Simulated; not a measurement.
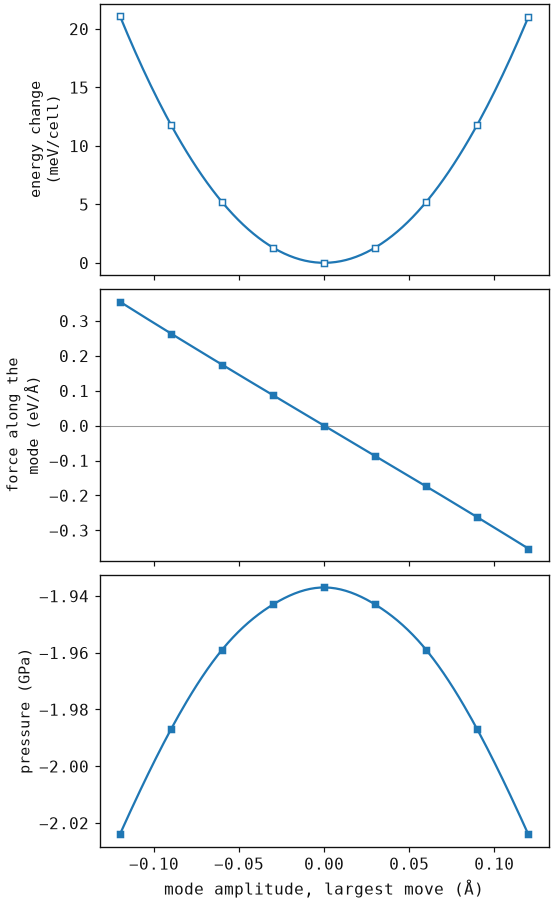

The plot gives the computed energy change, force along the mode and pressure against mode amplitude for InGaP₂, space group R3m (No. 160).

Structure:
```yaml
crystal:
  lattice:
    - [2.02737, 1.17050, 6.63434]
    - [-2.02737, 1.17050, 6.63434]
    - [0.00000, -2.34101, 6.63434]
  atoms:
    - { symbol: In, position: [0.50025, 0.50025, 0.50025] }
    - { symbol: Ga, position: [0.00022, 0.00022, 0.00022] }
    - { symbol: P, position: [0.11958, 0.11958, 0.11958] }
    - { symbol: P, position: [0.62996, 0.62996, 0.62996] }
```

Displacement pattern for amplitude 1 (x, y, z for each atom, in the order of the cell):
| atom | x | y | z |
| --- | --- | --- | --- |
| In1 | −0.49 | −0.49 | 0.00 |
| Ga2 | 0.71 | 0.71 | 0.00 |
| P3 | −0.40 | −0.40 | 0.00 |
| P4 | 0.64 | 0.64 | 0.00 |

Method: a normal mode of the cell frozen into a crystal at growing amplitude, by plane-wave density functional theory with PAW datasets, free energies less that of the undisturbed cell, pressure positive in compression; scalar-relativistic. Level: r2SCAN, no spin polarisation.

```csv
setting,value
wave cutoff,500 eV
k mesh,12×12×12
occupations,Gaussian
smearing width,0.05 eV
k shift,"(0, 0, 0) (mesh steps)"
start,as given
```

Does the undistorted structure sit at the bottom of the curve?

Answer. Yes: the energy rises on both sides of the starting structure, which is therefore a minimum along this path.

Read off the course of the force along the mode.

Answer. It falls from 0.3549 eV/Å at mode amplitude −0.12 Å to −0.3522 eV/Å at 0.12 Å, and changes sign near 0.00 Å.

Read off the course of the pressure.

Answer. It goes from −2.024 GPa at mode amplitude −0.12 Å to −2.024 GPa at 0.12 Å, not monotonically, with a high of −1.937 GPa at 0.00 Å.

What does the calculation give for the harmonic force constant k (E = k x²/2 near the start)?

Answer. 2.89 eV/Å².

What does the calculation give for the phonon wavenumber?

Answer. 69.9 cm⁻¹.

Caveats: reference crystal is not relaxed.

Time and hardware: 9 of the runs behind this (r2SCAN single point; inputs of 4 atoms) took 95 s to 2.7 min of wall time each (median 2.4 min), on 1 to 2 threads of Arm Neoverse V2 or virtual AMD Turin (Zen 5). Launch command of the longest: `dft run input.yaml --threads 2 --pin off --max-ram 5120MiB --backend cpu --events-out ev --progress --plain --runs-dir out`. The hosts were shared, and the program was a development build.
